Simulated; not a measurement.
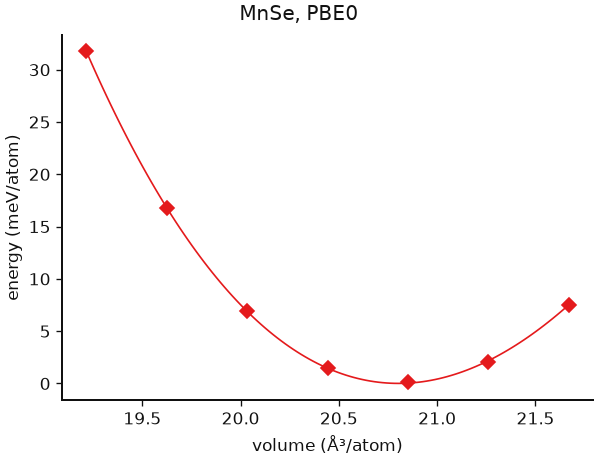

The plot gives the computed energy against volume for MnSe, space group Fm-3m (No. 225).

The given structure:
```yaml
crystal:
  lattice:
    - [0.00000, 2.73429, 2.73429]
    - [2.73429, 0.00000, 2.73429]
    - [2.73429, 2.73429, 0.00000]
  atoms:
    - { symbol: Se, position: [0.50000, 0.50000, 0.50000] }
    - { symbol: Mn, position: [0.00000, 0.00000, 0.00000] }
```

How it was computed, with an electronic-structure code: plane-wave DFT, collinear spins; energies at scaled volumes of the given cell, shape and fractions fixed, counted from the fit's minimum, third-order Birch-Murnaghan fit. Level: PBE0, collinear spin.

k mesh 4×4×4; occupations Fermi–Dirac; smearing width 0.05 eV; potentials built-in PAW; wave cutoff 420 eV; density cutoff 1680 eV.

From this curve and the settings, what does the calculation give for the pressure at the same points?

The pressure falls from 6.84 GPa at volume 19.22 Å³/atom to −2.71 GPa at 21.67 Å³/atom, and changes sign near 20.80 Å³/atom.

| volume (Å³/atom) | pressure (GPa) |
| --- | --- |
| 19.22 | 6.84 |
| 19.62 | 4.81 |
| 20.03 | 2.97 |
| 20.44 | 1.32 |
| 20.85 | −0.17 |
| 21.26 | −1.51 |
| 21.67 | −2.71 |

Limits of the calculation: coarse k mesh; state may lie high.

Cost: the PBE0 equation of state behind this (2 atoms in its input) took 2.2 min (wall time) on 2 threads of AMD EPYC 7B13 (Zen 3). The host was shared with other jobs. The program was a development build.
